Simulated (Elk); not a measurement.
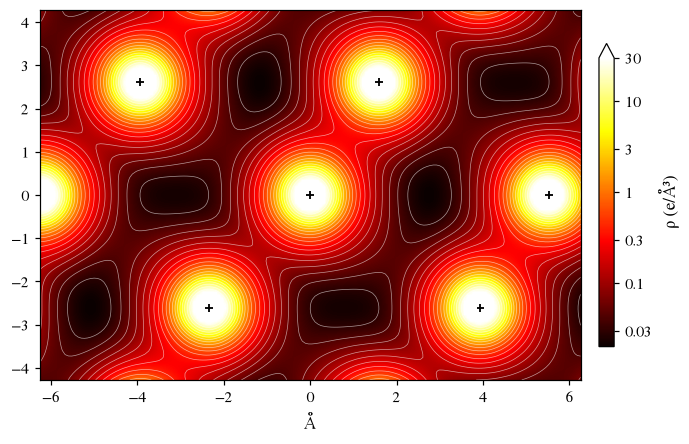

The electron density on a plane through atoms (crosses mark nuclei in the plane).

Computed with Kohn-Sham DFT of a periodic cell, PBEsol, APW+lo converged (Elk).

Candidates:
A. KF, a = 5.34 Å, b = 5.34 Å, c = 5.34 Å, α = 90.00°, β = 90.00°, γ = 90.00°. Space group Fm-3m.
B. Bi, a = 4.54 Å, b = 4.54 Å, c = 11.81 Å, α = 90.00°, β = 90.00°, γ = 120.00°. Space group R-3m.
C. HfN, a = 4.51 Å, b = 4.51 Å, c = 4.51 Å, α = 90.00°, β = 90.00°, γ = 90.00°. Space group Fm-3m.

Which candidate gave the map?

Answer. Candidate B: Bi on the (110) plane of the conventional cell, which holds Bi. Bi–Bi (3.06 Å): the density is about 0.29 e/Å³ at the midpoint.

Run times: 3 timed runs behind this (PBEsol single point; inputs of 2 atoms) took 19 to 64 s of wall time each, on 4 threads of AMD EPYC 9R45 (Zen 5) or Arm Neoverse V2. The hosts were shared with other jobs.
